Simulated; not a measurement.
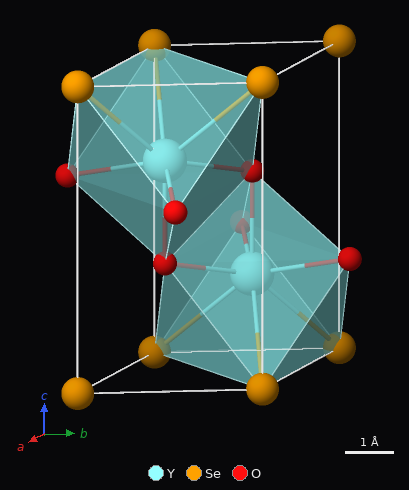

A polyhedral picture of a crystal structure, seen from a general direction. The conventional unit cell is drawn as a box. A few atoms beyond the faces are included.

Y2SeO2, space group P-3m1 (No. 164), a = 3.88 Å, b = 3.88 Å, c = 6.62 Å, α = 90.00°, β = 90.00°, γ = 120.00°.

Method used: DFT LDA, scalar-relativistic, plane waves, PAW. It ran with cutoff 420 eV, k-points on a 9×9×6 grid, Gaussian smearing of 0.05 eV, no spin polarisation.

Predict the gap.

A semiconductor at this level, with a gap of 2.18 eV on the k-mesh (the true edges may lie between mesh points, so the gap can be somewhat smaller).

Give the pressure and its sign.

The computed pressure is -5.9 GPa (stretched: it would shrink). The stress isn't hydrostatic: its largest component is 7.6 GPa in size.

The model was built from a structure listed in the Materials Project. The cell was then strained or its atoms displaced on purpose. It went into a calculation with the program.

At this level of theory the cell isn't at rest (stretched, at -6 GPa), so its distances can differ from those at equilibrium, the more so the softer the solid.

Time and hardware: the LDA single point behind this (5 atoms in its input) took 22 s of wall time on one thread of Arm Neoverse N1, with a peak memory of 0.47 GiB. Launch command: `dft run input.yaml --threads 1 --pin off --max-ram 1228MiB --backend cpu --events-out ev --progress --plain --runs-dir out`. The host was shared, and the program was a development build.
